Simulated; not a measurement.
Hf: several calculations on one system

### Scan

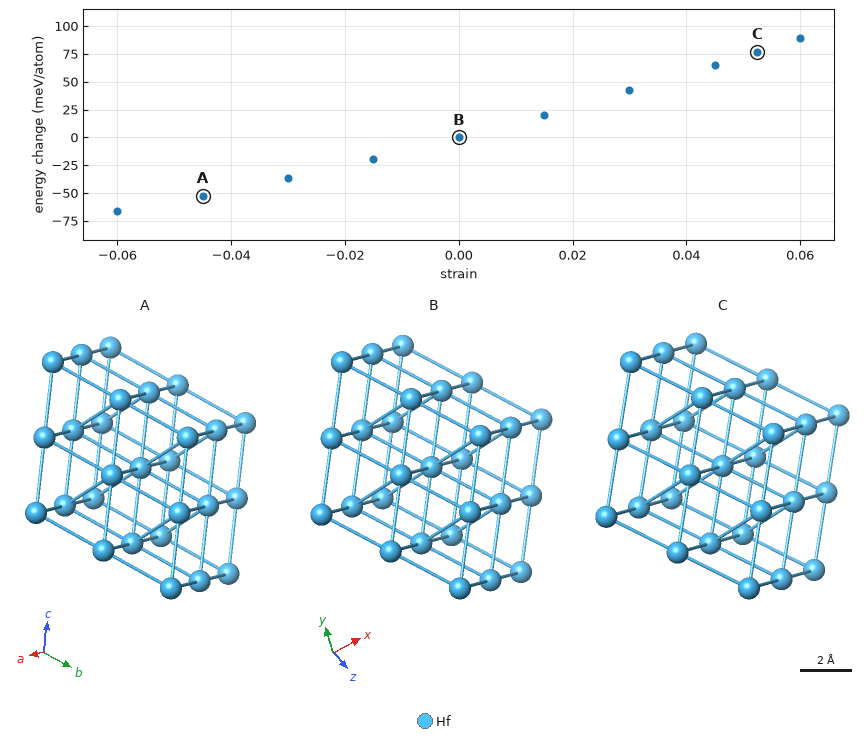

Crystalline Hf (Im-3m): the cell is strained along x alone, with the atoms kept at their fractional coordinates. x, y and z are the Cartesian axes of the input. The lettered frames are marked on the plot. The picture is a ball-and-stick view of the cell of the calculation, repeated 2 × 2 × 2 with one cell outlined, seen slightly off an axis.

Computed with DFT PBEsol, scalar-relativistic, plane waves, PAW. Set-up: plane-wave cutoff 420 eV; k-point mesh 18 × 18 × 18; occupations gaussian; smearing width 0.15 eV; no spin polarisation. Energies (free energies at the smearing named) are counted from the cell as listed in its source, which wasn't relaxed.

Q: Read off the main features of the energy profile.

A: Of the computed points the lowest is at the strain −0.06, −66.1 meV/atom. The energy is still falling at the end of the range, so the minimum along this coordinate lies there or beyond. The unrelaxed reference is under a pressure of −9.0 GPa, which tilts the curve. The distortion takes the space group from Im-3m to I4/mmm. At the strain −0.06 the cell of the drawing goes a 3.126 → 3.065 Å, b 3.126 → 3.065 Å, c 3.126 → 3.065 Å, α 109.5° → 112.8°, β 109.5° → 107.8°, γ 109.5° → 107.8°.

The computed points:

```csv
strain,energy change (meV/atom)
−0.0600,−66.1
−0.0450,−52.2
−0.0300,−36.5
−0.0150,−19.0
0.0000,0.0
0.0150,20.6
0.0300,42.4
0.0450,65.3
0.0525,77.2
0.0600,89.2
```

### Scan

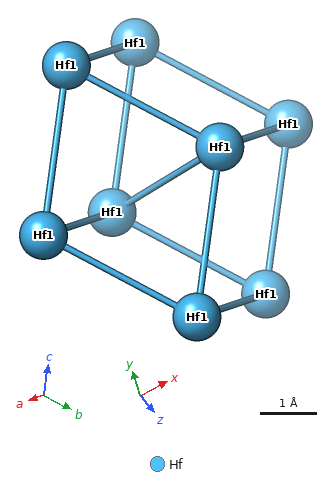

Crystalline Hf (Im-3m): the cell is strained along x alone, with the atoms kept at their fractional coordinates. x, y and z are the Cartesian axes of the input. The picture shows the reference cell. A ball-and-stick model of the cell of the calculation, seen slightly off an axis.

Computed with DFT r2SCAN, scalar-relativistic, plane waves, PAW. Settings: plane-wave cutoff 500 eV; k-point mesh 18 × 18 × 18; occupations gaussian; smearing width 0.15 eV; no spin polarisation. Energies (free energies at the smearing named) are counted from the cell as listed in its source, which wasn't relaxed.

Input file:
```yaml
crystal:
  lattice:
    - [-1.805, 1.805, 1.805]
    - [1.805, -1.805, 1.805]
    - [1.805, 1.805, -1.805]
  atoms:
    - { symbol: Hf, position: [0.0, 0.0, 0.0] }
basis:
  ecutwfc: 500
kpoints:
  mp_grid: { grid: [18, 18, 18] }
hamiltonian:
  xc: r2scan
scf:
  occupations: { method: gaussian, width: 0.15 }
output:
  forces: true
  stress: true
  eigenvalues: true
  write_density: true
  write_potential: true
  elf: true
  volumetric_format: npy
```

Command:
```bash
dft run input.yaml --threads 1 --pin off --max-ram 2560MiB --backend cpu --events-out ev --progress --plain --runs-dir out
```

Predict the energy profile (the strain: −0.1000, −0.0750, −0.0500, −0.0250, 0.0000, 0.0250, 0.0500, 0.0750, 0.0875, 0.1000).

Answer.
```tsv
strain	E − E(ref) (meV/atom)
−0.1000	−33.0
−0.0750	−37.5
−0.0500	−31.1
−0.0250	−17.9
0.0000	0.0
0.0250	21.6
0.0500	46.0
0.0750	73.0
0.0875	87.5
0.1000	102.9
```

Of the computed points the lowest is at the strain −0.075, −37.5 meV/atom. The end points stand at −33.0 meV/atom (−0.10) and 102.9 meV/atom (0.10). The unrelaxed reference is under a pressure of −5.4 GPa, which tilts the curve. The distortion takes the space group from Im-3m to I4/mmm. At the strain −0.10 the cell of the drawing goes a 3.126 → 3.026 Å, b 3.126 → 3.026 Å, c 3.126 → 3.026 Å, α 109.5° → 115.1°, β 109.5° → 106.8°, γ 109.5° → 106.8°.

### Energy map

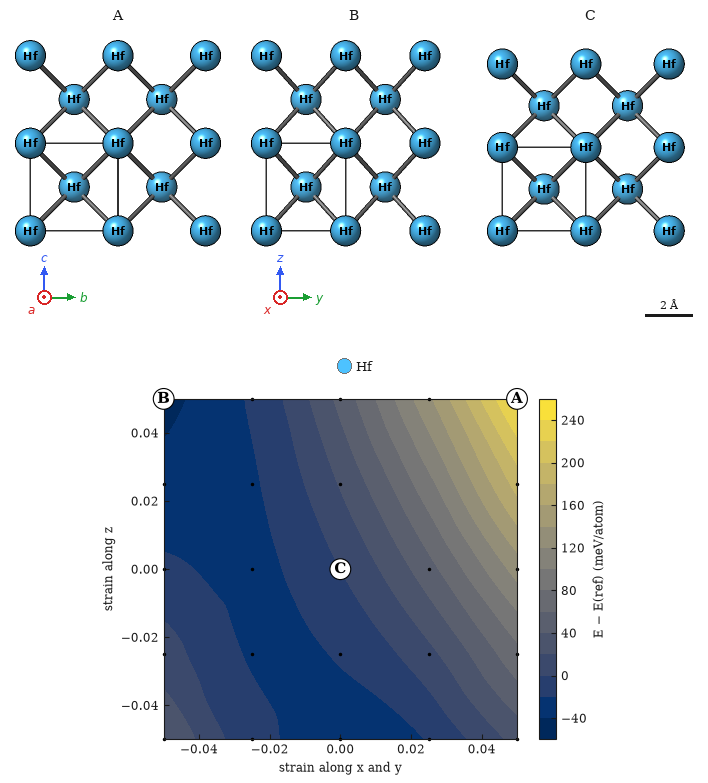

A scan of solid Hf (Im-3m): the cell is strained equally along x and y and separately along z, with the atoms kept at their fractional coordinates. x, y and z are the Cartesian axes of the input. The map is interpolated between the computed points (dots). The lettered frames are marked on it. Style: ball-and-stick. Shown: the conventional cell (2 times the calculation's cell), repeated 2 × 2 × 2 with one cell outlined, along the a axis. Lengths and directions refer to the drawn axes.

Theory: DFT r2SCAN, scalar-relativistic, plane waves, PAW. (plane-wave cutoff 500 eV; k-point mesh 18 × 18 × 18; occupations gaussian; smearing width 0.15 eV; no spin polarisation). Energies (free energies at the smearing named) are counted from the cell as listed in its source, which wasn't relaxed.

Describe the energy landscape.

In pairs of (strain along x and y; strain along z): the lowest computed point lies at (−0.050, 0.050) (−47.3 meV/atom), the highest at (0.050, 0.050) (247.6 meV/atom). It lies on the edge of the grid, so the true minimum may be outside the range scanned. The pressure runs from −14.9 GPa at (0.050, 0.050) to 11.2 GPa at (−0.050, −0.050). The frames lie at A (0.050, 0.050): 247.6 meV/atom, B (−0.050, 0.050): −47.3 meV/atom, C (0.000, 0.000): 0.0 meV/atom.

The computed points:

Rows: strain along x and y; columns: strain along z; values in meV/atom; a dash marks a point that wasn't computed.

```tsv
	−0.050	−0.025	0.000	0.025	0.050
−0.050	41.4	8.9	−15.6	−33.9	−47.3
−0.025	−12.2	−21.9	−24.8	−22.9	−17.1
0.000	−31.1	−17.9	0.0	21.6	46.0
0.025	−18.5	14.2	52.5	–	136.0
0.050	26.0	73.5	128.3	187.3	247.6
```

Wall times, where recorded: PBEsol single point (10 runs), 4.4 to 14 s each; r2SCAN single point (33 runs), 9.4 to 33 s each. They ran on one thread of Arm Neoverse V1. This isn't a like-for-like benchmark. The hosts were shared, and the program was a development build.
